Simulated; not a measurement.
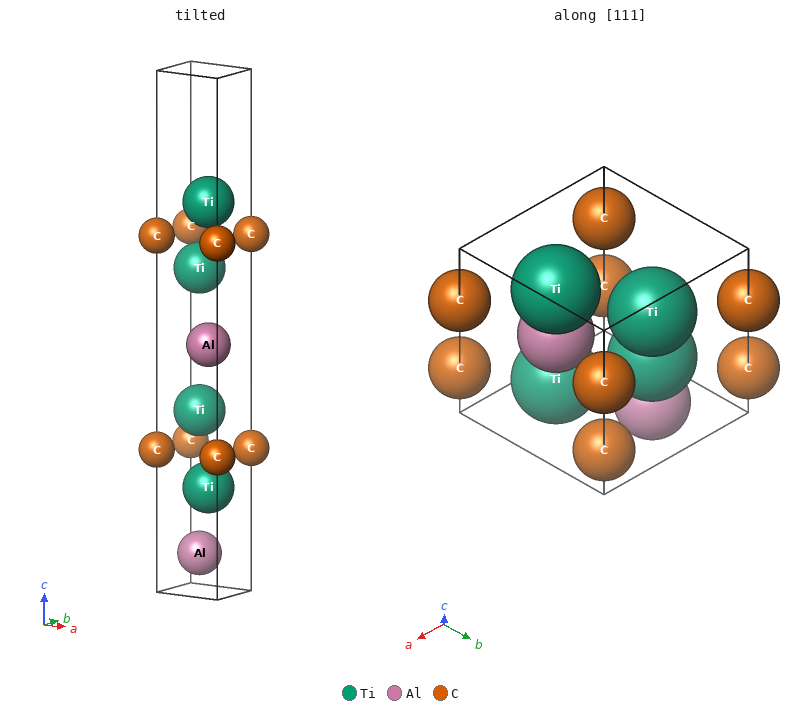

Drawn in the spheres-only manner and seen slightly off an axis and along [111]. The conventional unit cell is outlined; an atom on or near a face, edge or corner is repeated at each equivalent position. Cell: a = 3.055 Å, b = 3.055 Å, c = 16.718 Å, α = 90.00°, β = 90.00°, γ = 120.00°.

The solid is Ti2AlC. It is primitive hexagonal, space group P3m1 (No. 156). Atoms per cell: 8 (4 Ti, 2 Al, 2 C).

The structure was taken from a structure listed in the Materials Project. The crystal was then opened or pressed together across a cut. It was the input of a calculation with the program.

Cost: the r2SCAN single point behind this took 30 s (wall time) on 2 threads of Intel Xeon Platinum 8259CL (Skylake/Cascade Lake). Shared host; development build.
